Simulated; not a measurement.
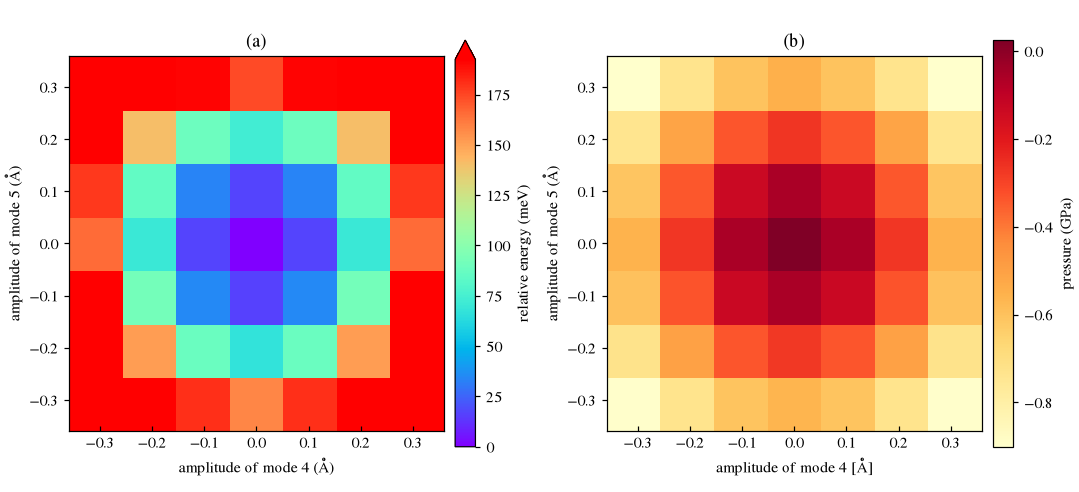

GaAs (P6_3mc, No. 186; 4 atoms in the cell). The energy is mapped over two normal modes frozen in (zone-centre modes of the 4-atom cell of this scan). First axis: amplitude of mode 4 (56 cm⁻¹), largest displacement. Second axis: amplitude of mode 5 (56 cm⁻¹), largest displacement. Nothing is relaxed (the cell and all other modes fixed). The scan uses a 7 × 7 grid; 28 points were computed and 21 follow by symmetry. Points are written as (first, second). All energies are given in meV per cell relative to the lowest grid point. The calculation used DFT PBE, scalar-relativistic, plane waves, PAW. Settings: cutoff 420 eV, k-mesh 9×9×6 in the order of the run's cell vectors, gaussian smearing 0.03 eV, no spin polarisation.

Panel (a) is the energy and panel (b) the computed pressure on the same grid.

The picture shows one coloured cell a grid point, one colour for all values above the top of the scale.

### How does the pressure vary over the map, and what is it at the lowest grid point?

It runs from −0.90 GPa at (−0.308 Å, 0.308 Å) to 0.03 GPa at (0.000 Å, 0.000 Å). At the lowest grid point, (0.000 Å, 0.000 Å), it is 0.03 GPa.

| second ↓, first → | −0.308 | −0.205 | −0.103 | 0.000 | 0.103 | 0.205 | 0.308 |
| --- | --- | --- | --- | --- | --- | --- | --- |
| 0.308 | −0.90 | −0.73 | −0.60 | −0.55 | −0.60 | −0.73 | −0.90 |
| 0.205 | −0.74 | −0.51 | −0.33 | −0.27 | −0.33 | −0.51 | −0.74 |
| 0.103 | −0.61 | −0.34 | −0.13 | −0.06 | −0.13 | −0.34 | −0.61 |
| 0.000 | −0.56 | −0.27 | −0.06 | 0.03 | −0.06 | −0.27 | −0.56 |
| −0.103 | −0.60 | −0.33 | −0.13 | −0.06 | −0.13 | −0.33 | −0.60 |
| −0.205 | −0.72 | −0.50 | −0.34 | −0.27 | −0.34 | −0.50 | −0.72 |
| −0.308 | −0.89 | −0.73 | −0.61 | −0.56 | −0.61 | −0.73 | −0.89 |

PAW datasets: the set soft_1.

Timing: the run behind this (4 atoms in its input) took 9.3 min of wall time on one thread of Intel Xeon 6975P-C (Granite Rapids). Command: `dft run input.yaml --threads 1 --pin off --max-ram 2048MiB --backend cpu --events-out ev --progress --plain --runs-dir out`. The host was shared, so the time is rough. The program was a development build.
